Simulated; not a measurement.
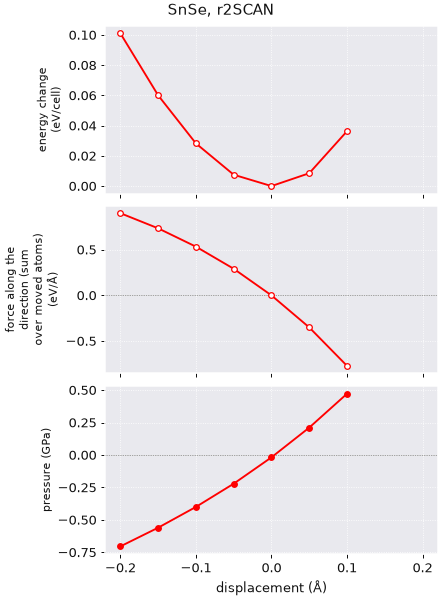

The plot gives the computed energy change, force along the direction (sum over moved atoms) and pressure against displacement for SnSe, space group P4/nmm (No. 129).

The given structure:
```xyz
4
Lattice="4.2861 0.0000 0.0000 0.0000 4.2861 0.0000 0.0000 0.0000 10.9898" Properties=species:S:1:pos:R:3 pbc="T T T"
Sn    2.1430    0.0000    4.0816
Sn    0.0000    2.1430    6.9083
Se    2.1430    0.0000    6.7597
Se    0.0000    2.1430    4.2301
```

Computed with an electronic-structure code: one atom of a crystal moved along a line, all else fixed, by plane-wave density functional theory with PAW datasets, free energies less that of the undisturbed cell, pressure positive in compression; scalar-relativistic. Level: r2SCAN, no spin polarisation.

| setting | value |
| --- | --- |
| wave cutoff | 500 eV |
| k mesh | 6×6×4 |
| occupations | Gaussian |
| smearing width | 0.05 eV |
| k shift | (0, 0, 0) (mesh steps) |
| start | relaxed |
| moved atom | 3 |
| direction | (0, 0, −1) (Cartesian unit vector) |

The points at displacement 0.150 Å, 0.175 Å and 0.200 Å are left out of the plot. What values does the calculation give there?

```tsv
displacement (Å)	energy change (eV/cell)	force along the direction (sum over moved atoms) (eV/Å)	pressure (GPa)
0.150	0.0871	-1.28	0.770
0.175	0.1225	-1.56	0.936
0.200	0.1656	-1.88	1.113
```

Time and hardware: 10 of the runs behind this (r2SCAN single point; inputs of 4 atoms) took 17 to 34 s of wall time each (median 23 s), on one thread of Intel Xeon Platinum 8488C (Sapphire Rapids). Launch command: `dft run input.yaml --threads 1 --pin off --max-ram 2560MiB --backend cpu --events-out ev --progress --plain --runs-dir out`. The hosts were shared, and the program was a development build.
